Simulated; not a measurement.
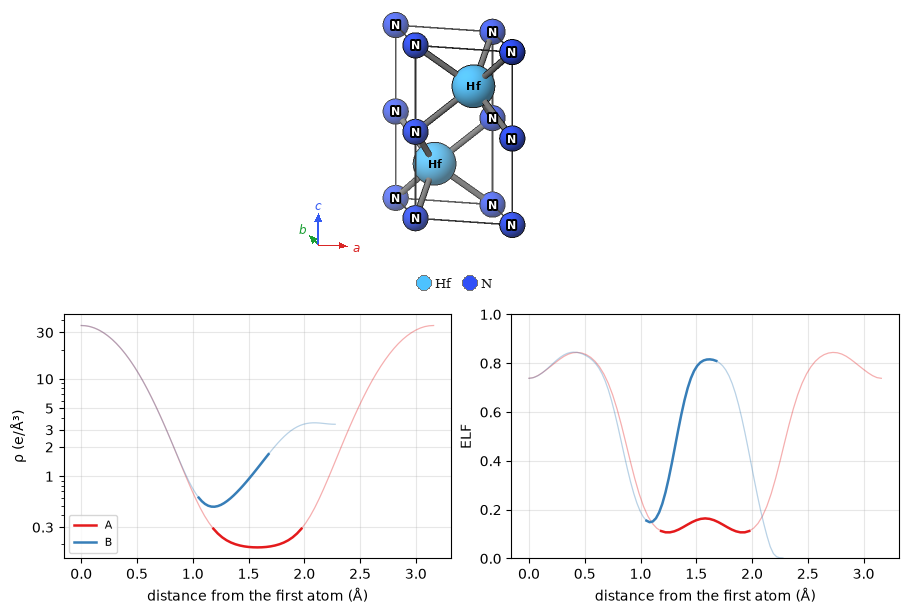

*HfN. Valence pseudo-density and electron localisation function along straight lines between neighbouring atoms. Thin, pale parts lie inside the atomic spheres. The structure is drawn too.*

Space group P6₃/mmc; a cell that goes back to a database of computed crystals (as listed there, or changed since), not necessarily the ambient phase; computed pressure about −4 GPa in this cell.

The calculation used DFT r2SCAN, scalar-relativistic, plane waves, PAW.

In a PAW calculation such maps are meaningful between the atoms, not at the nuclei.

```
CELL_PARAMETERS angstrom
3.15937 0.00000 0.00000
-1.57968 2.73609 0.00000
0.00000 0.00000 5.45082
ATOMIC_POSITIONS crystal
Hf 0.66667 0.33333 0.75000
Hf 0.33333 0.66667 0.25000
N 0.00000 0.00000 0.00000
N 0.00000 0.00000 0.50000
```

**Which curve belongs to which contact (Hf–Hf and Hf–N)? The first atom named is at distance zero.**

Curve A: Hf–Hf (3.16 Å): ρ is about 0.19 e/Å³ halfway; the ELF is about 0.15 at the midpoint: no shared electron pair shows on this line. Curve B: Hf–N (2.28 Å): ρ at the midpoint is about 0.5 e/Å³; the ELF peaks at about 0.80 in the valence shell of N, 0.7 Å from its nucleus, and is about 0.15 at the midpoint: no localised pair shows between them.

Cost: the r2SCAN single point behind this (4 atoms in its input) took 1.8 min of wall time on one thread of Arm Neoverse V2, with a peak memory of 0.97 GiB. The command was `dft run input.yaml --threads 1 --pin off --max-ram 2560MiB --backend cpu --events-out ev --progress --plain --runs-dir out`. The host was shared, and the program was a development build.
